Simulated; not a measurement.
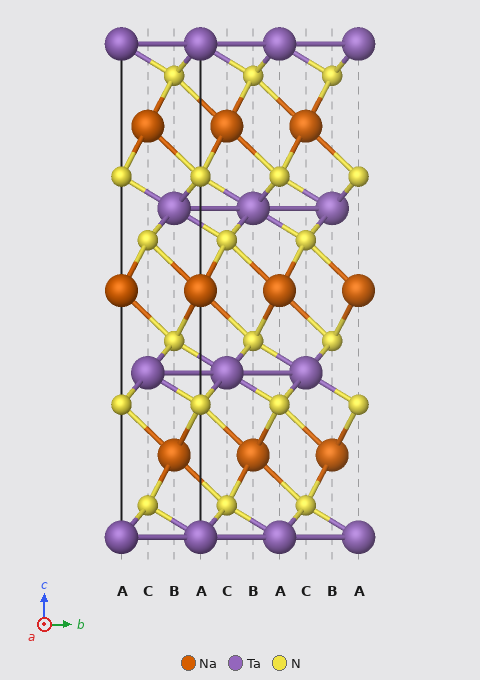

The picture looks along a close-packed row of the hexagonal mesh; c points upwards. The dashed lines mark the three columns A (0, 0), B (1/3, 2/3) and C (2/3, 1/3). The sequence starts with the first layer at or above the cell's origin.

NaTaN2 (space group R-3m, No. 166). Coordinates: the input geometry of an electronic-structure calculation (not necessarily at equilibrium).

Q: Give the sequence of layers in one repeat, with element and column.

A: Ta(A) – N(C) – Na(B) – N(A) – Ta(C) – N(B) – Na(A) – N(C) – Ta(B) – N(A) – Na(C) – N(B) (twelve layers in 16.90 Å).

Q: How are the N layers alone stacked?

A: N layers alone: CABCAB, the cubic type.

Q: Which positions between or in the N layers do the other atoms fill?

A: Na: three octahedral sites; Ta: three octahedral sites (per hexagonal cell).

Q: What short polytype symbol fits?

A: Polytype symbol O3, Delmas's symbol (site of Na and number of slabs in the repeat).

Heights of the layers:

| layer | atoms (column) | height (Å) | to next (Å) |
| --- | --- | --- | --- |
| 1 | Ta(A) | 0.00 | 1.09 |
| 2 | N(C) | 1.09 | 1.73 |
| 3 | Na(B) | 2.82 | 1.73 |
| 4 | N(A) | 4.54 | 1.09 |
| 5 | Ta(C) | 5.63 | 1.09 |
| 6 | N(B) | 6.72 | 1.73 |
| 7 | Na(A) | 8.45 | 1.73 |
| 8 | N(C) | 10.17 | 1.09 |
| 9 | Ta(B) | 11.26 | 1.09 |
| 10 | N(A) | 12.35 | 1.73 |
| 11 | Na(C) | 14.08 | 1.73 |
| 12 | N(B) | 15.81 | 1.09 |

The PBE single point behind this (4 atoms in its input) took 7.2 s (wall time) on one thread (processor not recorded). The program was a development build.
